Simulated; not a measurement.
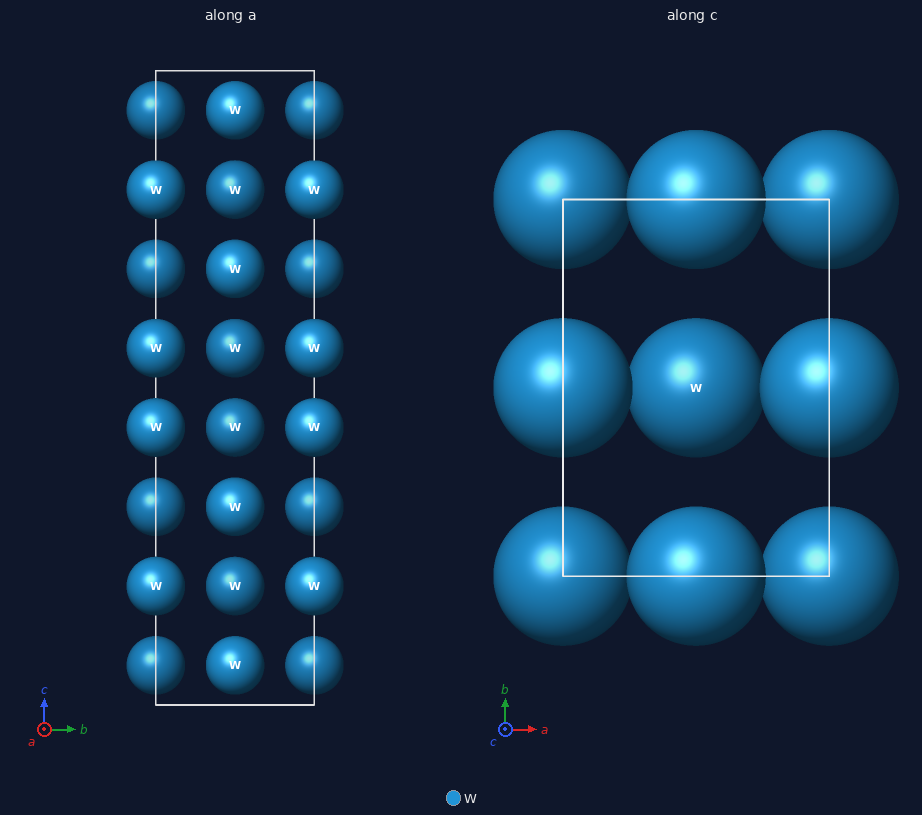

Structure drawing (spheres-only), viewed along the a axis and along the c axis. The parallelepiped is the conventional unit cell.

W, space group Fmmm (No. 69), a = 3.19 Å, b = 4.52 Å, c = 18.07 Å, α = 90.00°, β = 90.00°, γ = 90.00°.

The numbers come from DFT PBEsol, scalar-relativistic, plane waves, PAW, using E_cut = 420 eV, k-points about 0.14 Å⁻¹ apart, Gaussian smearing of 0.15 eV, no spin polarisation.

Is the electronic structure metallic or gapped?

Answer. A metal: bands cross the Fermi level.

State the hydrostatic pressure.

Answer. The computed pressure is -0.5 GPa (stretched: it would shrink). The stress isn't hydrostatic: its largest component is 11.6 GPa in size.

Origin of the cell: a measured structure from the Crystallography Open Database. The cell was then strained or its atoms displaced on purpose. It went into a calculation with the program.

At this level of theory the run's own cell isn't at rest (force components up to 5.0 eV/Å), so its distances can differ from those at equilibrium, the more so the softer the solid.

Timing: the PBEsol single point behind this (4 atoms in its input) took 12 s on 2 threads of Intel Xeon Platinum 8488C (Sapphire Rapids), with a peak memory of 0.89 GiB. The host was shared, so the time is rough. The program was a development build.
